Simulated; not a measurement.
System: B on a slab of content ZrS₂.

Structure:
```xyz
18
Lattice="7.2700 0.0000 0.0000 -1.8175 6.5315 0.0000 0.0000 0.0000 22.9473" Properties=species:S:1:pos:R:3 pbc="T T T"
S     3.6350    0.2683    8.4999
S     0.0000    0.2683    8.4999
Zr    0.0000    5.0142    8.7154
Zr    3.6350    5.0142    8.7154
S     1.8175    3.2286    8.9309
S     5.4525    3.2286    8.9309
S     3.6350    5.2825   11.2582
S     0.0000    5.2825   11.2582
Zr    1.8174    3.5068   11.4876
Zr    5.4524    3.5068   11.4876
S     3.6349    1.6566   11.6024
S    -0.0001    1.6566   11.6024
S     5.4525    3.6766   13.9887
S     1.8175    3.6766   13.9887
Zr    3.6350    1.7813   14.0476
Zr    0.0000    1.7813   14.0476
S     5.4525    0.3345   14.8116
S     1.8175    0.3345   14.8116
```

One of the inputs:
```
crystal:
  lattice:
    - [7.2700394062, 0.0, 0.0]
    - [-1.8175098515, 6.5314501774, 0.0]
    - [0.0, 0.0, 24.9472527378]
  atoms:
    - { symbol: S, position: [0.5102705211, 0.0410820845, 0.3407188795] }
    - { symbol: S, position: [0.0102705211, 0.0410820845, 0.3407188795] }
    - { symbol: Zr, position: [0.1919241501, 0.7676966006, 0.3493525103] }
    - { symbol: Zr, position: [0.6919241501, 0.7676966006, 0.3493525103] }
    - { symbol: S, position: [0.3735777792, 0.4943111166, 0.3579861411] }
    - { symbol: S, position: [0.8735777792, 0.4943111166, 0.3579861411] }
    - { symbol: S, position: [0.7021946713, 0.8087786851, 0.4512817951] }
    - { symbol: S, position: [0.2021946713, 0.8087786851, 0.4512817951] }
    - { symbol: Zr, position: [0.3842249949, 0.5369118274, 0.4604776881] }
    - { symbol: Zr, position: [0.8842249949, 0.5369118274, 0.4604776881] }
    - { symbol: S, position: [0.5634008709, 0.2536314438, 0.4650769225] }
    - { symbol: S, position: [0.0634008709, 0.2536314438, 0.4650769225] }
    - { symbol: S, position: [0.8907262992, 0.5629137226, 0.5607261764] }
    - { symbol: S, position: [0.3907262992, 0.5629137226, 0.5607261764] }
    - { symbol: Zr, position: [0.5681765858, 0.2727346359, 0.5630948049] }
    - { symbol: Zr, position: [0.0681765858, 0.2727346359, 0.5630948049] }
    - { symbol: S, position: [0.7627969302, 0.0512119661, 0.5937151023] }
    - { symbol: S, position: [0.2627969302, 0.0512119661, 0.5937151023] }
    - { symbol: B, position: [0.2627969302, 0.0512119661, 0.669875793], spin: 1.0 }
basis:
  ecutwfc: 420
kpoints:
  mp_grid: { grid: [4, 4, 1] }
hamiltonian:
  xc: pbe
  dispersion: d3bj
scf:
  occupations: { method: gaussian, width: 0.05 }
output:
  forces: true
  eigenvalues: true
  populations: true
  write_density: true
  write_potential: true
  elf: true
  volumetric_format: npy
magnetization:
  spin_polarized: true
relax:
  adjacent_minimum: "off"
  f_tol: 0.03
  max_steps: 70
  constraints: [{ sites: [0, 1, 2, 3, 4, 5, 6, 7] }]
efield:
  axis: 3
  dipole_correction: true
  ramp_width: 0.04
```

Run as:
```bash
dft run input.yaml --threads 4 --pin off --max-ram 10240MiB --backend cpu --events-out ev --progress --plain --runs-dir out
```

Calculation: adsorption at several starting sites on a slab cut from the named crystal, one adsorbate a surface cell, the lower planes held, the adsorption energy counts from the clean slab and the free, spin-polarised adsorbate, negative where bound, plane waves with PAW datasets, Γ-centred k mesh. Level: PBE with D3(BJ), collinear spin.

- crystal formula: ZrS2
- crystal space group number: 164
- Miller index h: 0
- Miller index k: 1
- Miller index l: 1
- top plane: ZrS2
- bottom plane: ZrS2
- planes: 3
- surface cell: (2, 1)
- slab thickness as cut: 5.95 Å
- vacuum: 17 Å
- surface area: 47.48 Å²
- wave cutoff: 420 eV
- k mesh: 4×4×1
- occupations: Gaussian
- smearing width: 0.05 eV
- boundary: dipole corrected
- adsorbate: B

Sites are named by a rule of distances and placed in fractions of the cell vectors a and b; the slab's top layers relax too; key: 1 = top site at (0.26, 0.05); 2 = hollow site at (0.24, 0.30).

Predict the adsorption energy of each starting site.

The adsorbate slid sideways from no. 1 (by 0.9 Å) and no. 2 (by 0.8 Å). Among these starts the lowest is no. 2, at −3.864 eV; no. 1 is 0.535 eV higher. The height over highest slab atom, in Å, is 0.385 for no. 1 and 0.162 for no. 2. The lateral move, in Å, is 0.95 for no. 1 and 0.82 for no. 2. The dipole change, in e Å, is 0.022 for no. 1 and −0.014 for no. 2.

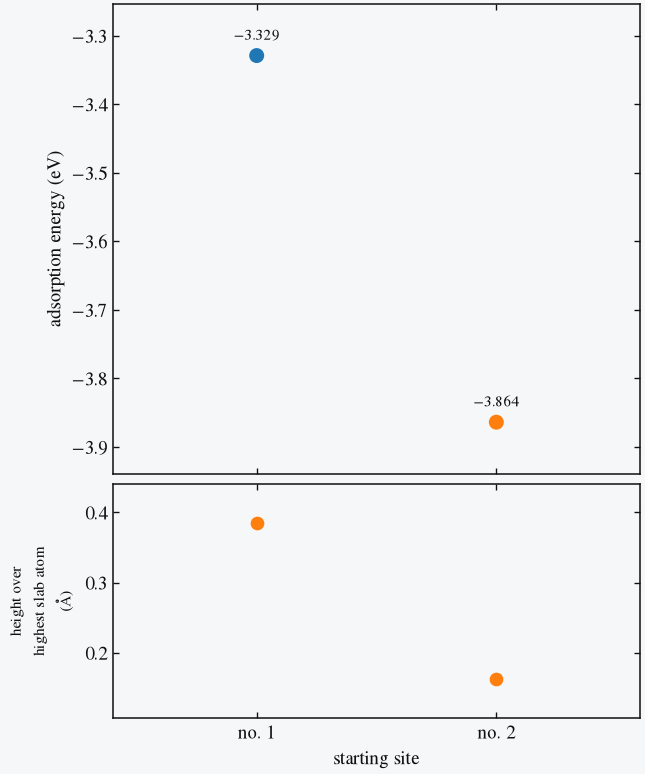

Limits of the calculation: a crossing between the sampled k points may be missed; starting moments lost; xc potential rough in thin density.

Run times: 3 timed runs behind this (PBE+D3(BJ) relaxation; inputs of 18 to 19 atoms) needed 2.1 to 25 min of wall time each, on 4 threads of Intel Xeon 6975P-C (Granite Rapids). The hosts were shared with other jobs. The program was a development build.
